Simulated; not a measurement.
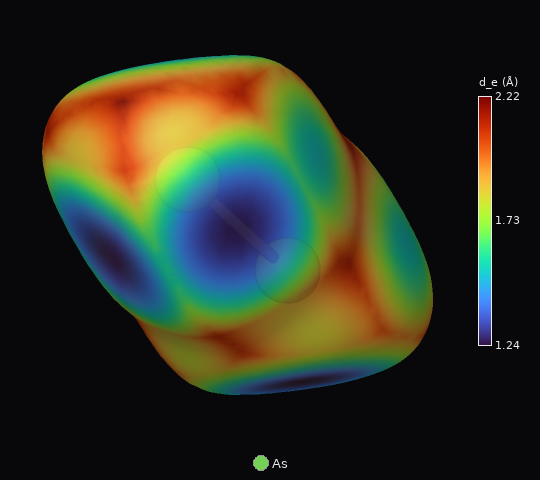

Hirshfeld surface computed for one As₂ unit (covalently bonded non-metal atoms) in As2Ru in space group Pnnm, coloured by d_e.

The surface is where the fragment's share of the procrystal density (the sum of the densities of spherically averaged neutral Hartree-Fock atoms) equals one half. d_i and d_e are the distances from the surface to the nearest nucleus inside and outside. From Rb on the atoms have core potentials, so only their outer electrons count.

The cell is taken from the end point of a relaxation in a fixed cell with DFT PBE, scalar-relativistic, plane waves, PAW.

Space group Pnnm (No. 58). a = 5.428 Å, b = 6.183 Å, c = 2.969 Å, α = 90.00°, β = 90.00°, γ = 90.00°
| atom | site | symmetry | x | y | z |
| --- | --- | --- | --- | --- | --- |
| As | 4g | ..m | 0.1697 | 0.3652 | 0.0000 |
| Ru | 2a | ..2/m | 0.0000 | 0.0000 | 0.0000 |

**What is the shortest distance from the fragment to an atom outside it?**

As–Ru, 2.44 Å.

**How is the surface shared among contacts (nearest atom inside ··· nearest atom outside)?**

As···Ru 58 %, As···As 42 %. The surface faces 14 neighbours with more than 2 % of its area each: 8 As + 6 Ru.

**Give the size and shape of the surface.**

It encloses about 29.0 Å³, has an area of about 50 Å² and a globularity of 0.91 (1 for a sphere).

Time and hardware: the PBE relaxation behind this (6 atoms in its input) took 1.9 min of wall time on one thread (processor not recorded). The command was `dft run input.yaml --threads 1 --pin off --max-ram 2560MiB --backend cpu --events-out ev --progress --plain --runs-dir out`. The program was a development build.
